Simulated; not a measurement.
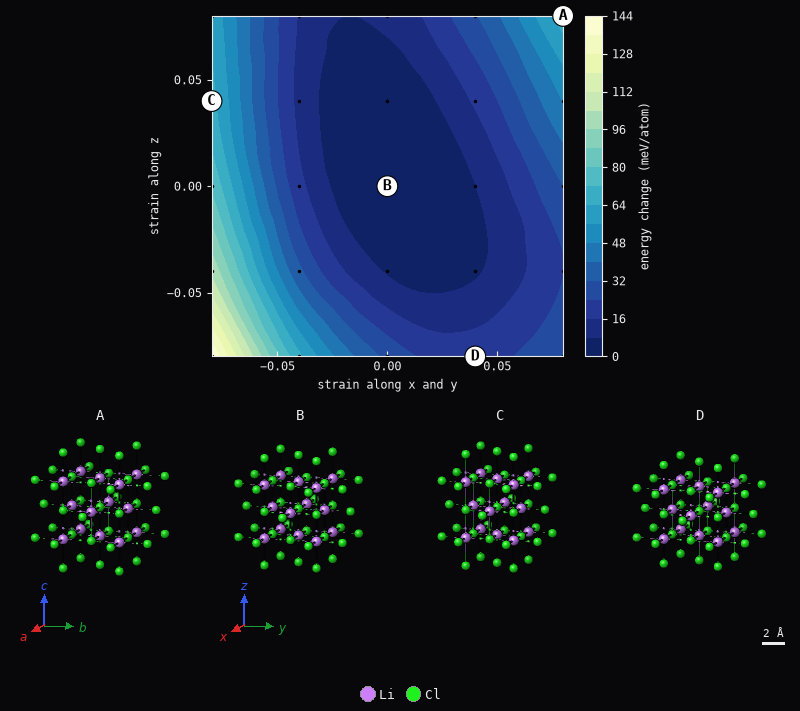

Energy scan for crystalline LiCl (Fm-3m), in which the cell is strained equally along x and y and separately along z, with the atoms kept at their fractional coordinates. x, y and z are the Cartesian axes of the input. The map is interpolated between the computed points (dots). The lettered frames are marked on it. The picture is a ball-and-stick view of the conventional cell (4 times the calculation's cell), seen slightly off an axis. Lengths and directions refer to the drawn axes.

The calculation used an electronic-structure code, DFT PBE, scalar-relativistic, plane waves, PAW. Settings: plane-wave cutoff 420 eV; k-point mesh 8 × 8 × 8; occupations gaussian; smearing width 0.05 eV; no spin polarisation. Energies (free energies at the smearing named) are counted from the cell as listed in its source, which wasn't relaxed.

Question: Where is the lowest point of the map, and what else does it tell?

Answer: In pairs of (strain along x and y; strain along z): the lowest computed point lies at (0.000, 0.000) (0.0 meV/atom), the highest at (−0.080, −0.080) (142.9 meV/atom). The valley is tilted: raising the in-plane strain is made harder by raising the strain along z (cross term 0.45 of the geometric mean of the two curvatures). Over the ranges scanned the energy rises more along the first axis, the in-plane strain. The pressure runs from −4.3 GPa at (0.080, 0.080) to 14.7 GPa at (−0.080, −0.080). The frames lie at A (0.080, 0.080): 68.3 meV/atom, B (0.000, 0.000): 0.0 meV/atom, C (−0.080, 0.040): 66.6 meV/atom, D (0.040, −0.080): 21.0 meV/atom.

Timing: 25 of the runs behind this (PBE single point; inputs of 2 atoms) took 0.55 to 1.3 s of wall time each (median 0.9 s), on one thread of Arm Neoverse V2. Launch command: `dft run input.yaml --threads 1 --pin off --max-ram 2560MiB --backend cpu --events-out ev --progress --plain --runs-dir out`. The hosts were shared with other jobs. The program was a development build.
